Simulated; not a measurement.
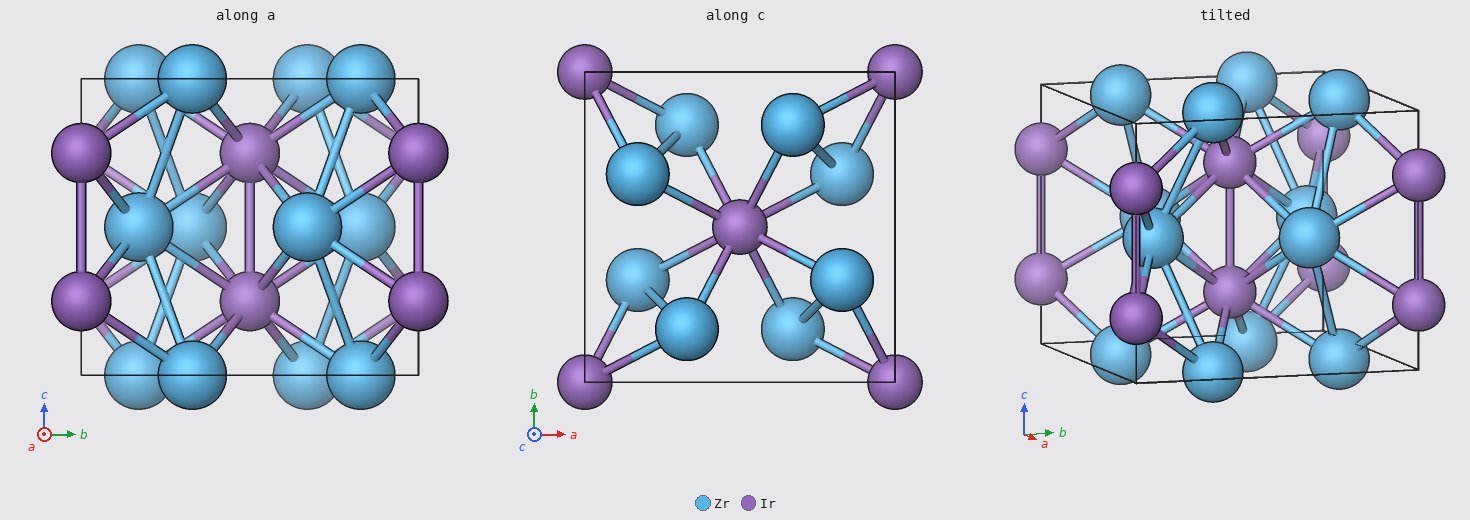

Drawn in the ball-and-stick manner and seen along the a axis, along the c axis and slightly off an axis. One conventional unit cell is framed, with atoms on its boundary repeated. Cell: a = 6.531 Å, b = 6.531 Å, c = 5.738 Å, α = 90.00°, β = 90.00°, γ = 90.00°.

It has the composition Zr2Ir. The symmetry is that of I4/mcm (No. 140), on a body-centred tetragonal lattice. Cell content 8 Zr, 4 Ir; Z = 4. Counting contacts within bonding distance, the coordination numbers are Zr 7 and Ir 10. Some metal-metal contacts may not be counted.

Starting structure: a structure listed in the Materials Project. A relaxation with DFT PBE, scalar-relativistic, plane waves, PAW gave the geometry drawn.

Timing: the PBE cell relaxation behind this (6 atoms in its input) took 3 min (wall time) on one thread of Arm Neoverse V2, with a peak memory of 0.71 GiB. The host was shared, and the program was a development build.
